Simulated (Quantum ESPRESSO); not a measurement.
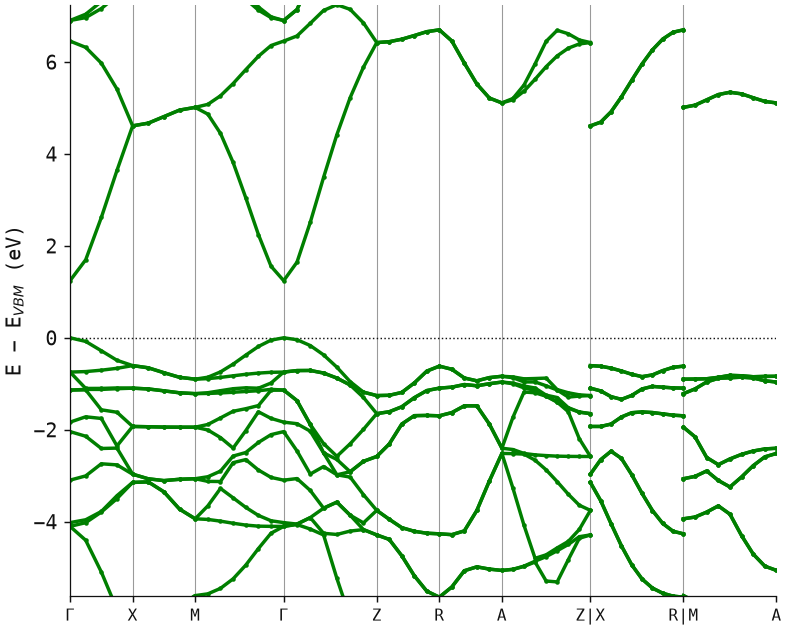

Band structure. Energies are counted from the top of the valence band.

**Which Bravais lattice do the labels of the path belong to?**

A primitive tetragonal lattice: the path Γ–X–M–Γ–Z–R–A–Z|X–R|M–A runs through the special points of its Brillouin zone.

System: rutile-type SnO2, space group P4_2/mnm (No. 136), 6 atoms in the cell.

```xyz
6
Lattice="4.7380 0.0000 0.0000 0.0000 4.7380 0.0000 0.0000 0.0000 3.1865" Properties=species:S:1:pos:R:3 pbc="T T T"
Sn    2.3690    2.3690    1.5933
Sn    0.0000    0.0000    0.0000
O     3.8240    0.9140    1.5933
O     3.2830    3.2830    0.0000
O     0.9140    3.8240    1.5933
O     1.4550    1.4550    0.0000
```

Level of theory: r2SCAN, SG15 PBE 1.2, no spin polarisation, no spin-orbit coupling, 4×4×6 k mesh, 1197 eV cutoff, Fermi-Dirac smearing of 0.05 eV; code Quantum ESPRESSO.

**Metal, semiconductor or insulator, and what is the gap?**

A semiconductor. The gap along this path is 1.24 eV and direct: both edges lie at Γ.

**How much do the top valence band and the lowest conduction band disperse along the path?**

The top valence band spans 1.3 eV and the lowest conduction band 5.5 eV.

**How many bands meet at the valence-band top?**

The top valence level at Γ is a single band, not degenerate (spin aside).

**What are the direct gaps at R, X and M?**

The direct gaps are 7.32 eV at R, 5.22 eV at X and 5.91 eV at M.

The potentials were made for another functional. LDA, GGA and most meta-GGA functionals understate gaps. The cell is at 3 GPa in this functional.

The r2SCAN band structure behind this (6 atoms in its input) needed 11 min of wall time on 2 MPI ranks of Arm Neoverse V1. The host was shared with other jobs. The version of Quantum ESPRESSO was 7.5.
